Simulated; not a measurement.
# CaBr$_{2}$: what the fields show

Input

```
crystal:
  lattice:
    - [6.8104047949, 0.0, 0.0]
    - [0.0, 6.8104047949, 0.0]
    - [0.0, 0.0, 4.3585343605]
  atoms:
    - { symbol: Ca, position: [0.0, 0.0, 0.0] }
    - { symbol: Ca, position: [0.5, 0.5, 0.5] }
    - { symbol: Br, position: [0.8018890989, 0.1981109011, 0.5] }
    - { symbol: Br, position: [0.6981109011, 0.6981109011, 0.0] }
    - { symbol: Br, position: [0.3018890989, 0.3018890989, 0.0] }
    - { symbol: Br, position: [0.1981109011, 0.8018890989, 0.5] }
kpoints:
  mp_grid: { grid: [4, 4, 6] }
  band_path:
    path:
      - [0.0, 0.0, 0.0]
      - [0.0, 0.5, 0.0]
      - [0.5, 0.5, 0.0]
      - [0.0, 0.0, 0.5]
      - [0.0, 0.5, 0.5]
      - [0.5, 0.5, 0.5]
    npoints: 1
hamiltonian:
  xc: r2scan
scf:
  occupations: { method: fixed }
  n_extra_bands: 5
output:
  forces: true
  stress: true
  eigenvalues: true
  write_density: true
  write_potential: true
  elf: true
  volumetric_format: npy
```

Command:

```sh
dft run input.yaml --threads 4 --pin off --max-ram 5529MiB --backend cpu --events-out ev --progress --plain --runs-dir out
```

Below, planes, directions and counts refer to the conventional cell (a = 6.81 Å, b = 6.81 Å, c = 4.36 Å, α = 90.00°, β = 90.00°, γ = 90.00°).

Space group P4₂/mnm; a cell that goes back to a database of computed crystals (as listed there, or changed since), not necessarily the ambient phase; started from the database structure prototype, which need not be the ambient phase.

These are results of an electronic-structure code, DFT, r2SCAN, plane waves, PAW, not measurements.

Core electrons are frozen (PAW), and the valence fields are smoothed inside the atomic spheres.

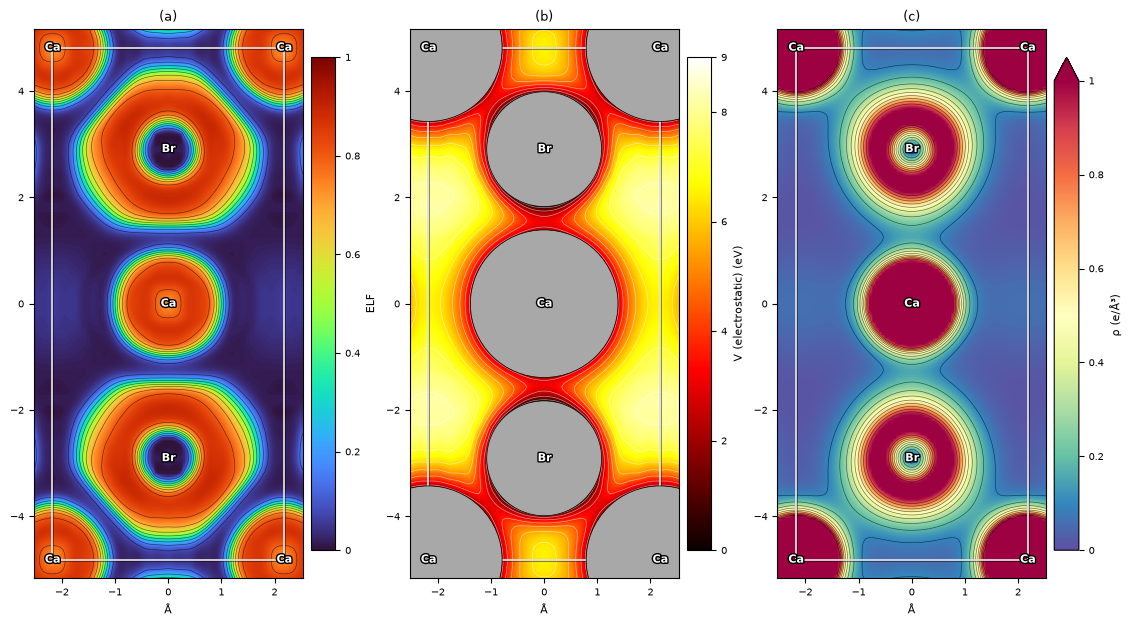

Figure 1. (a) electron localisation function; (b) electrostatic potential energy of an electron; (c) valence charge density (pseudo) on the (110) plane of the conventional cell. Grey discs cover the atomic cores in the potential map.

**Read the bonding off the picture.**

- The plane passes through Ca and Br nuclei.
- Ca–Br (2.90 Å): ρ is about 0.2 e/Å³ halfway, with its minimum of 0.17 e/Å³ about 1.3 Å from Ca; the ELF is about 0.35 at the midpoint: a closed-shell, largely ionic contact.
- Between the atoms the lowest density in this plane is 0.01 e/Å³.
- The features right at Ca lie inside the PAW spheres, where the map follows smoothed inner orbitals and isn't to be read closely.
- Outside the cores the potential energy rises away from the atoms and is highest about 2.4 Å from the nearest atoms; its zero is arbitrary.

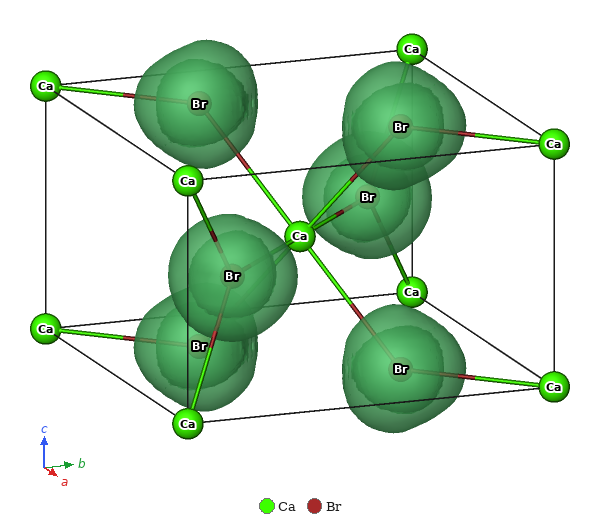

Figure 2. Isosurface of the ELF at 0.85 (green), seen slightly off an axis. Only the valence region is drawn (cores and ρ < 0.01 e/Å³ removed). Sticks mark near contacts.

**Where are the electrons localised?**

At this value the surface marks out four regions wrapped around Br (the valence shell of each), counted in one cell of 6 atoms. Regions shared between cells count once.

**Does the calculation make it a metal, or give it a gap?**

It is gapped, with a Kohn–Sham gap of 5.0 eV at the computed k-points (the band edges may lie off the mesh, which would make the gap smaller).

Cost: the r2SCAN single point behind this (6 atoms in its input) took 6.1 s on 4 threads of Arm Neoverse V2, with a peak memory of 0.79 GiB. The host was shared, so the time is rough. The program was a development build.
